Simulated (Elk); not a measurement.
Input structure:

```
Cs Br
1.0
     6.23970    0.00000    0.00000
    -3.11985    5.40374    0.00000
     0.00000    0.00000    7.19251
Cs Br
3 3
Cartesian
  0.0000 0.0000 0.0000
  3.1199 1.8012 2.3975
  0.0000 3.6025 4.7950
  0.0000 0.0000 3.5963
  3.1199 1.8012 5.9938
  0.0000 3.6025 1.1988
```

### Work out the structure from the coordinates.

The formula is CsBr. Space group: R-3m (No. 166). Lattice: rhombohedral (trigonal R). Counting shared atoms by their share gives 3 Cs, 3 Br, or 6 atoms. The polyhedra are CsBr8 cubes; they share corners, edges and faces. The coordination shell of Cs holds eight Br in a cubic arrangement at 3.60 to 3.80 Å. Around each Br lie eight Cs in a cubic arrangement at 3.60 to 3.80 Å. The bonds build a three-dimensional framework.

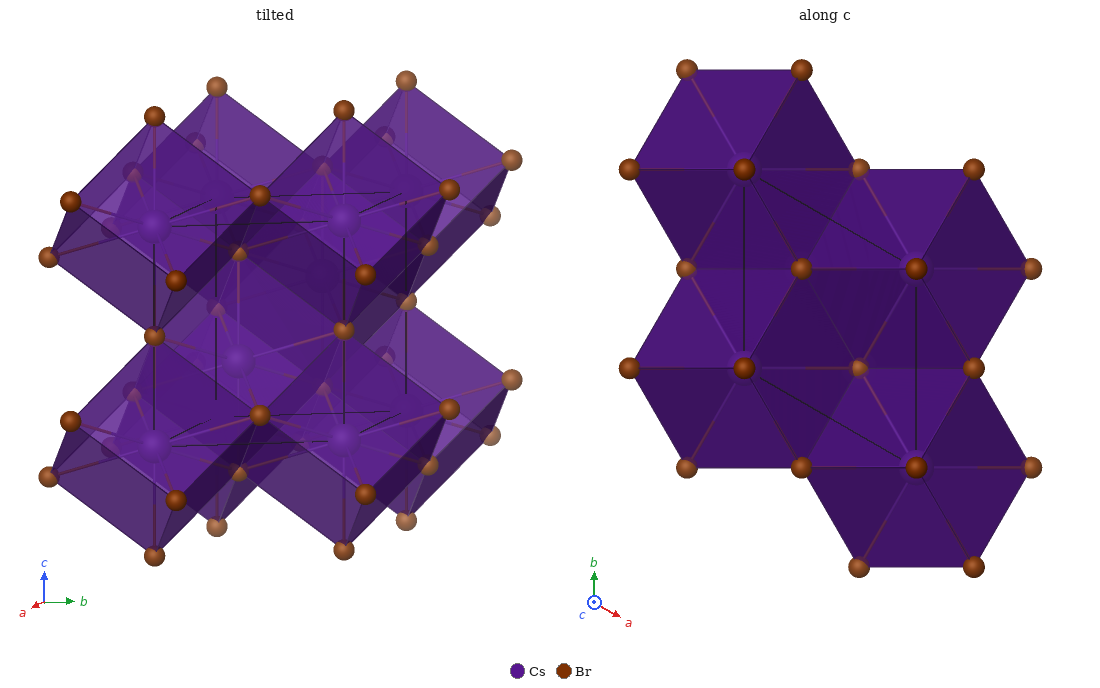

The image is a polyhedral drawing of a crystal, viewed slightly off an axis and along the c axis. The lines enclose the conventional unit cell; boundary atoms appear with their images. Some atoms of the next cells are drawn as well.

It derives from a structure listed in the Materials Project. The cell was then strained or its atoms displaced on purpose. It went into a calculation with Elk.

Run time: the Elk run behind this (2 atoms in its input) needed 54 s on one thread (processor not recorded).
